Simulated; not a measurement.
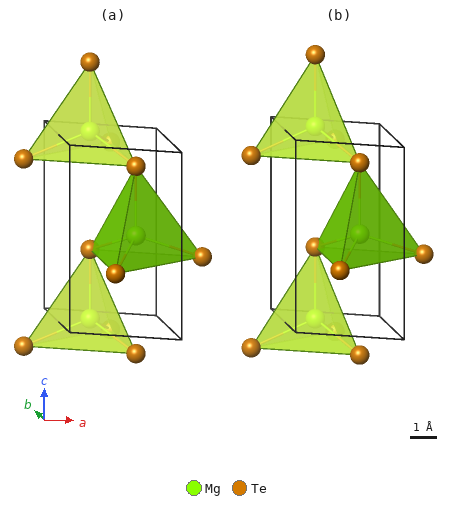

Left: a symmetric starting cell of MgTe. Right: the same structure after one change, at the same scale. A polyhedral model of the cell of the calculation, seen slightly off an axis.

These are results of DFT PBEsol, scalar-relativistic, plane waves, PAW, not measurements. Set-up: plane-wave cutoff 420 eV; k-point mesh 9 × 9 × 4; occupations gaussian; smearing width 0.02 eV; no spin polarisation.

**What was changed?**

The cell is strained by +2.7 % along c and −3.3 % across it (volume −4.1 %) and atoms are displaced by up to 0.04 Å (root mean square over those that move 0.03 Å) relative to the cell. No relaxation follows. The starting cell wasn't computed here and needn't be at equilibrium, so the pressure needn't be due to the change alone.

**And its effect?**

The pressure is 2.2 GPa (not all of it need come from the change, since the unchanged cell can be under pressure at this level too). The principal stresses (compression positive) are −0.2 GPa along c and 3.4 GPa across it. The largest force is 0.47 eV/Å, on a Te atom. The forces mostly point back along the displacements (cosine −0.72). Some distances before and after: Mg–Te 2.792 → 2.693 to 2.735 Å, Mg–Te 2.736 → 2.817 to 2.831 Å. The space group (tolerance 0.01 Å) goes from P6_3mc (No. 186) to P3m1 (No. 156).

Cost: the PBEsol single point behind this (4 atoms in its input) needed 25 s on one thread (processor not recorded). The command was `dft run input.yaml --threads 1 --pin off --max-ram 1331MiB --backend cpu --events-out ev --progress --plain --runs-dir out`. The program was a development build.
